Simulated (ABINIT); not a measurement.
# BeB2 (P6/mmm) in ABINIT: single point with PBEsol

Aim: the single point of BeB2 with PBEsol.

Everything below comes from runs of ABINIT 10.8.3 (patched build). Logs are shortened: lines on timing, memory, paths and dates and some standing lists are left out, and cuts for length are marked. The log counts tension as positive stress, the text compression.

**1. Starting point**

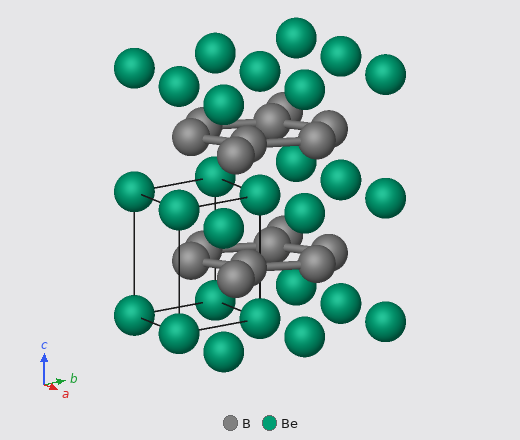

The structure, seen slightly off an axis (boron grey, beryllium teal).

The cell comes from a database or a generator and needn't be the stable form of this composition.

**2. Single point, PBEsol**

run.abi reads:

```
# Pseudopotentials
pp_dirpath "./"
pseudos "B.GGA_PBE-JTH.xml, Be.GGA_PBE-JTH.xml"

# Structure
acell 2.9296904481 2.9296904481 2.877335 Angstrom
rprim
     1.0000000000     0.0000000000     0.0000000000
    -0.5000000000     0.8660254038     0.0000000000
     0.0000000000     0.0000000000     1.0000000000
ntypat 2
znucl 5 4
natom 3
typat 1 1 2
xcart
     2.7681562887     1.5981957781     2.7186875594
    -0.0000000002     3.1963915567     2.7186875594
     0.0000000000     0.0000000000     0.0000000000

# Plane-wave basis
ecut 16.0
pawecutdg 32.0
pawxcdev 0
pawovlp 30

# k points
kptopt 1
ngkpt 8 8 7
nshiftk 1
shiftk 0.0 0.0 0.0

# Exchange and correlation
ixc -116133

# Bands and occupations
nband 9
occopt 3
tsmear 0.00183747

# SCF cycle
nstep 100
tolvrs 1.0e-9

# Output
iomode 3
prtwf 0
prteig 0
prtebands 0
enunit 2
prtden 1
prtvha 1
prtvclmb 1
prtpot 1
```

Potentials or basis: JTH PAW PBE v2.0.

Command:

```sh
mpirun --bind-to none -np 4 abinit run.abi > log 2>&1
```

run.abo:

```text
.Version 10.8.3 of ABINIT
 Symmetries : space group P6/m m m (#191); Bravais hP (primitive hexag.)
================================================================================
 Values of the parameters that define the memory need of the present run
     intxc =       0    ionmov =       0      iscf =      17    lmnmax =       8
     lnmax =       4     mgfft =      20  mpssoang =       2    mqgrid =    3001
     natom =       3  nloc_mem =       2    nspden =       1   nspinor =       1
    nsppol =       1      nsym =      24    n1xccc =       1    ntypat =       2
    occopt =       3   xclevel =       2
       mpw =         451          nfft =        8000          nkpt =          40
Pmy_natom=         1
 PAW method is used; the additional fine FFT grid is defined by:
   mgfftf=        30    nfftf =     27000
================================================================================
================================================================================

--------------------------------------------------------------------------------
------------- Echo of variables that govern the present computation ------------
--------------------------------------------------------------------------------
 -outvars: echo values of preprocessed input variables --------
            acell      5.5363125806E+00  5.5363125806E+00  5.4373751225E+00 Bohr
              amu      1.08110000E+01  9.01218200E+00
             ecut      1.60000000E+01 Hartree
           enunit           2
              ixc     -116133
         kptrlatt        8    0    0      0    8    0      0    0    7
          kptrlen      3.80616259E+01
            natom           3
            nband           9
            ngfft          20      20      20
          ngfftdg          30      30      30
             nkpt          40
            nstep         100
             nsym          24
           ntypat           2
           occopt           3
        pawecutdg      3.20000000E+01 Hartree
          pawovlp      3.0000000000E+01
         pawxcdev           0
        prtebands           0
           prteig           0
           prtpot           1
         prtvclmb           1
           prtvha           1
            prtwf           0
            rprim      1.0000000000E+00  0.0000000000E+00  0.0000000000E+00
                      -5.0000000000E-01  8.6602540380E-01  0.0000000000E+00
                       0.0000000000E+00  0.0000000000E+00  1.0000000000E+00
          spgroup         191
           tolvrs      1.00000000E-09
           tsmear      1.83747000E-03 Hartree
            typat      1  1  2
           useylm           1
           xangst      1.4648452240E+00  8.4572878444E-01  1.4386675000E+00
                      -1.5043181625E-17  1.6914575689E+00  1.4386675000E+00
                       0.0000000000E+00  0.0000000000E+00  0.0000000000E+00
            xcart      2.7681562903E+00  1.5981957794E+00  2.7186875612E+00
                      -2.8427493333E-17  3.1963915588E+00  2.7186875612E+00
                       0.0000000000E+00  0.0000000000E+00  0.0000000000E+00
             xred      6.6666666667E-01  3.3333333333E-01  5.0000000000E-01
                       3.3333333333E-01  6.6666666667E-01  5.0000000000E-01
                       0.0000000000E+00  0.0000000000E+00  0.0000000000E+00
            znucl        5.00000    4.00000

================================================================================

 chkinp: Checking input parameters for consistency.

================================================================================
== DATASET  1 ==================================================================

--- !DatasetInfo
iteration_state: {dtset: 1, }
dimensions: {natom: 3, nkpt: 40, mband: 9, nsppol: 1, nspinor: 1, nspden: 1, mpw: 451, }
cutoff_energies: {ecut:  16.0, pawecutdg:  32.0, }
electrons: {nelect:   1.00000000E+01, charge:   0.00000000E+00, occopt:   3.00000000E+00, tsmear:   1.83747000E-03, }
meta: {optdriver: 0, ionmov: 0, optcell: 0, iscf: 17, paral_kgb: 0, }
...

 Real(R)+Recip(G) space primitive vectors, cartesian coordinates (Bohr,Bohr^-1):
 R(1)=  5.5363126  0.0000000  0.0000000  G(1)=  0.1806256  0.1042843  0.0000000
 R(2)= -2.7681563  4.7945873  0.0000000  G(2)=  0.0000000  0.2085685  0.0000000
 R(3)=  0.0000000  0.0000000  5.4373751  G(3)=  0.0000000  0.0000000  0.1839123
 Unit cell volume ucvol=  1.4433150E+02 bohr^3
 Angles (23,13,12)=  9.00000000E+01  9.00000000E+01  1.20000000E+02 degrees

 Coarse grid specifications (used for wave-functions):

 getcut: wavevector=  0.0000  0.0000  0.0000  ngfft=  20  20  20
         ecut(hartree)=     16.000   => boxcut(ratio)=   2.00625

 Fine grid specifications (used for densities):

 getcut: wavevector=  0.0000  0.0000  0.0000  ngfft=  30  30  30
         ecut(hartree)=     32.000   => boxcut(ratio)=   2.12952

--- Pseudopotential description ------------------------------------------------
- pspini: atom type   1  psp file is ./B.GGA_PBE-JTH.xml
 Pseudopotential format is: paw10
 basis_size (lnmax)=  4 (lmn_size=  8), orbitals=   0   0   1   1
 Spheres core radius: rc_sph= 1.70616958
 Shapefunction is SIN type: shapef(r)=[sin(pi*r/rshp)/(pi*r/rshp)]**2
 Radius for shape functions =  1.40269776
 Compensation charge density is not taken into account in XC energy/potential

- pspini: atom type   2  psp file is ./Be.GGA_PBE-JTH.xml
 Pseudopotential format is: paw10
 basis_size (lnmax)=  4 (lmn_size=  8), orbitals=   0   0   1   1
 Spheres core radius: rc_sph= 1.60727588
 Shapefunction is SIN type: shapef(r)=[sin(pi*r/rshp)/(pi*r/rshp)]**2
 Radius for shape functions =  1.40108027
 Compensation charge density is not taken into account in XC energy/potential

   1.23990421E+02                                ecore*ucvol(ha*bohr**3)
--------------------------------------------------------------------------------

================================================================================

--- !BeginCycle
iteration_state: {dtset: 1, }
solver: {iscf: 17, nstep: 100, nline: 4, wfoptalg: 10, }
tolerances: {tolvrs: 1.00E-09, }
...

     iter   Etot(hartree)      deltaE(h)  residm     nres2
 ETOT  1  -19.816816943550    -1.982E+01 2.144E+01 3.517E+00
 ETOT  2  -20.378120917098    -5.613E-01 3.189E-02 6.375E-01
 ETOT  3  -20.374844463686     3.276E-03 7.162E-03 7.576E-02
 ETOT  4  -20.374551970738     2.925E-04 4.436E-03 8.275E-03
 ETOT  5  -20.374519334122     3.264E-05 1.060E-03 5.732E-05
 ETOT  6  -20.374519781725    -4.476E-07 1.061E-03 2.803E-05
 ETOT  7  -20.374519707398     7.433E-08 3.536E-04 1.298E-06
 ETOT  8  -20.374519703936     3.462E-09 3.143E-04 1.268E-08
 ETOT  9  -20.374519703950    -1.416E-11 8.662E-05 6.925E-11

 At SCF step    9       nres2   =  6.92E-11 < tolvrs=  1.00E-09 =>converged.

 Cartesian components of stress tensor (hartree/bohr^3)
  sigma(1 1)=  1.29576486E-04  sigma(3 2)=  0.00000000E+00
  sigma(2 2)=  1.29576486E-04  sigma(3 1)=  0.00000000E+00
  sigma(3 3)=  1.32864297E-04  sigma(2 1)=  0.00000000E+00

--- !ResultsGS
iteration_state: {dtset: 1, }
comment   : Summary of ground state results
lattice_vectors:
- [  5.5363126,   0.0000000,   0.0000000, ]
- [ -2.7681563,   4.7945873,   0.0000000, ]
- [  0.0000000,   0.0000000,   5.4373751, ]
lattice_lengths: [   5.53631,    5.53631,    5.43738, ]
lattice_angles: [ 90.000,  90.000, 120.000, ] # degrees, (23, 13, 12)
lattice_volume:   1.4433150E+02
convergence: {deltae: -1.416E-11, res2:  6.925E-11, residm:  8.662E-05, diffor: null, }
etotal    :  -2.03745197E+01
entropy   :   0.00000000E+00
fermie    :   2.79852851E-01
cartesian_stress_tensor: # hartree/bohr^3
- [  1.29576486E-04,   0.00000000E+00,   0.00000000E+00, ]
- [  0.00000000E+00,   1.29576486E-04,   0.00000000E+00, ]
- [  0.00000000E+00,   0.00000000E+00,   1.32864297E-04, ]
pressure_GPa:  -3.8445E+00
xred      :
- [  6.6667E-01,   3.3333E-01,   5.0000E-01,  B]
- [  3.3333E-01,   6.6667E-01,   5.0000E-01,  B]
- [  0.0000E+00,   0.0000E+00,   0.0000E+00, Be]
cartesian_forces: # hartree/bohr
- [ -1.62120255E-28,   2.43360450E-28,  -0.00000000E+00, ]
- [  1.29696204E-28,  -2.62080484E-28,  -0.00000000E+00, ]
- [  3.24240510E-29,   1.87200346E-29,  -0.00000000E+00, ]
force_length_stats: {min:   3.74400692E-29, max:   2.92416288E-28, mean:   2.07424215E-28, }
...

 Integrated electronic density in atomic spheres:
 ------------------------------------------------
 Atom  Sphere_radius  Integrated_density
    1        1.70617          1.97370515
    2        1.70617          1.97370515
    3        1.60728          2.49866780

================================================================================

 ----iterations are completed or convergence reached----

 Mean square residual over all n,k,spin=   63.377E-08; max=  86.615E-06
 reduced coordinates (array xred) for    3 atoms
       0.666666666667      0.333333333333      0.500000000000
       0.333333333333      0.666666666667      0.500000000000
       0.000000000000      0.000000000000      0.000000000000
 rms dE/dt=  8.6090E-28; max dE/dt=  1.6156E-27; dE/dt below (all hartree)
    1       0.000000000000     -0.000000000000      0.000000000000
    2      -0.000000000000      0.000000000000      0.000000000000
    3       0.000000000000      0.000000000000      0.000000000000

 cartesian coordinates (angstrom) at end:
    1      1.46484522405000     0.84572878444160     1.43866750000000
    2     -0.00000000000000     1.69145756888320     1.43866750000000
    3      0.00000000000000     0.00000000000000     0.00000000000000

 cartesian forces (hartree/bohr) at end:
    1     -0.00000000000000     0.00000000000000    -0.00000000000000
    2      0.00000000000000    -0.00000000000000    -0.00000000000000
    3      0.00000000000000     0.00000000000000    -0.00000000000000
 frms,max,avg= 1.3841015E-28 2.6208048E-28   0.000E+00  0.000E+00  0.000E+00 h/b

 cartesian forces (eV/Angstrom) at end:
    1     -0.00000000000000     0.00000000000000    -0.00000000000000
    2      0.00000000000000    -0.00000000000000    -0.00000000000000
    3      0.00000000000000     0.00000000000000    -0.00000000000000
 frms,max,avg= 7.1173361E-27 1.3476720E-26   0.000E+00  0.000E+00  0.000E+00 e/A
 length scales=  5.536312580597  5.536312580597  5.437375122489 bohr
              =  2.929690448100  2.929690448100  2.877335000000 angstroms
 Fermi (or HOMO) energy (hartree) =   0.27985   Average Vxc (hartree)=  -0.42868
 Eigenvalues (hartree) for nkpt=  40  k points:
 kpt#   1, nband=  9, wtk=  0.00223, kpt=  0.0000  0.0000  0.0000 (reduced coord)
  -3.40659   -0.25284    0.19498    0.27533    0.27533    0.41431    0.41431    0.47763
   0.62579
      occupation numbers for kpt#   1
   2.00000    2.00000    2.00000    1.84288    1.84288    0.00000    0.00000    0.00000
   0.00000
 prteigrs : prtvol=0 or 1, do not print more k-points.

 Fermi (or HOMO) energy (eV) =   7.61518   Average Vxc (eV)= -11.66485
 Eigenvalues (   eV  ) for nkpt=  40  k points:
 kpt#   1, nband=  9, wtk=  0.00223, kpt=  0.0000  0.0000  0.0000 (reduced coord)
 -92.69815   -6.88026    5.30570    7.49208    7.49208   11.27395   11.27395   12.99703
  17.02856
 prteigrs : prtvol=0 or 1, do not print more k-points.

--- !EnergyTerms
iteration_state     : {dtset: 1, }
comment             : Components of total free energy in Hartree
kinetic             :  5.53804405188255E+00
hartree             :  1.30157505658593E+00
xc                  : -3.14039392105825E+00
Ewald energy        : -1.31069941466795E+01
psp_core            :  8.59066932632821E-01
local_psp           : -5.63354690110441E+00
PAW spherical_terms : -6.19196967468662E+00
internal            : -2.03742186024274E+01
'-kT*entropy'       : -3.05821828605527E-04
total_energy        : -2.03745244242560E+01
total_energy_eV     : -5.54419053686605E+02
...

--- !EnergyTermsDC
iteration_state     : {dtset: 1, }
comment             : '"Double-counting" decomposition of free energy'
band_energy         : -6.32523643924819E+00
Ewald energy        : -1.31069941466795E+01
psp_core            :  8.59066932632821E-01
xc_dc               : -4.65377452611035E-01
PAW spherical_terms : -1.33567277621552E+00
internal            : -2.03742138821214E+01
'-kT*entropy'       : -3.05821828605527E-04
total_energy_dc     : -2.03745197039500E+01
total_energy_dc_eV  : -5.54418925240534E+02
...

--- !EnergyTermsWithPAWCore
iteration_state     : {dtset: 1, }
comment             : 'Components of total free energy, including PAW core contributions'
Total energy        : -6.41264990313323E+01
Total energy DC     : -6.41264943110263E+01
Total energy (eV)   : -1.74497093374411E+03
Total energy DC (eV): -1.74497080529804E+03
...

 Cartesian components of stress tensor (hartree/bohr^3)
  sigma(1 1)=  1.29576486E-04  sigma(3 2)=  0.00000000E+00
  sigma(2 2)=  1.29576486E-04  sigma(3 1)=  0.00000000E+00
  sigma(3 3)=  1.32864297E-04  sigma(2 1)=  0.00000000E+00

-Cartesian components of stress tensor (GPa)         [Pressure= -3.8445E+00 GPa]
- sigma(1 1)=  3.81227183E+00  sigma(3 2)=  0.00000000E+00
- sigma(2 2)=  3.81227182E+00  sigma(3 1)=  0.00000000E+00
- sigma(3 3)=  3.90900256E+00  sigma(2 1)=  0.00000000E+00

== END DATASET(S) ==============================================================
================================================================================

 -outvars: echo values of variables after computation  --------
            acell      5.5363125806E+00  5.5363125806E+00  5.4373751225E+00 Bohr
           etotal     -2.0374519704E+01
            fcart     -1.6212025507E-28  2.4336044955E-28 -0.0000000000E+00
                       1.2969620406E-28 -2.6208048413E-28 -0.0000000000E+00
                       3.2424051014E-29  1.8720034581E-29 -0.0000000000E+00
            rprim      1.0000000000E+00  0.0000000000E+00  0.0000000000E+00
                      -5.0000000000E-01  8.6602540380E-01  0.0000000000E+00
                       0.0000000000E+00  0.0000000000E+00  1.0000000000E+00
           strten      1.2957648577E-04  1.2957648555E-04  1.3286429662E-04
                       0.0000000000E+00  0.0000000000E+00  0.0000000000E+00
           xangst      1.4648452240E+00  8.4572878444E-01  1.4386675000E+00
                      -1.5043181625E-17  1.6914575689E+00  1.4386675000E+00
                       0.0000000000E+00  0.0000000000E+00  0.0000000000E+00
             xred      6.6666666667E-01  3.3333333333E-01  5.0000000000E-01
                       3.3333333333E-01  6.6666666667E-01  5.0000000000E-01
                       0.0000000000E+00  0.0000000000E+00  0.0000000000E+00
 Calculation completed.
```

Wall time 3.5 s (4 MPI ranks of Arm Neoverse V2, shared host); peak memory 0.28 GiB.

What came out:

```
Free energy            : -554.4189 eV
Band gap on the k mesh : none (metal or under the smearing width)
```

Levels at points of the mesh, in eV from the Fermi level:
| k point | band 2 | band 3 | band 4 | band 5 | band 6 | band 7 | band 8 | band 9 |
| --- | --- | --- | --- | --- | --- | --- | --- | --- |
| (0.00, 0.00, 0.00) | -14.50 | -2.31 | -0.12 | -0.12 | 3.66 | 3.66 | 5.38 | 9.41 |
| (0.50, 0.00, 0.00) | -10.43 | -9.70 | -3.83 | 2.36 | 3.83 | 3.96 | 7.34 | 9.38 |

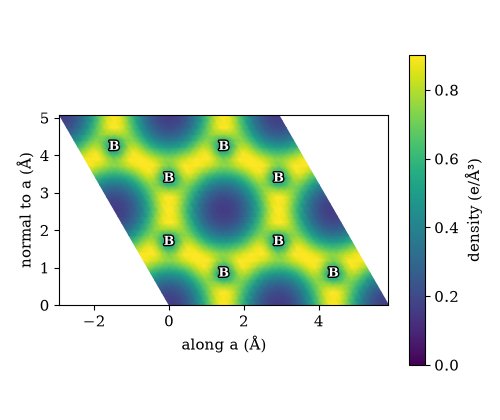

Electron density as the program wrote it (valence pseudo-density with compensation charges) in the ab plane at z = 0.500 (fractional), which holds B.

Caveat: the cutoff is too short for stress, so the log's stress isn't used; the PAW data sets were made with another functional, which shifts forces and pressure a little; the atomic spheres overlap.
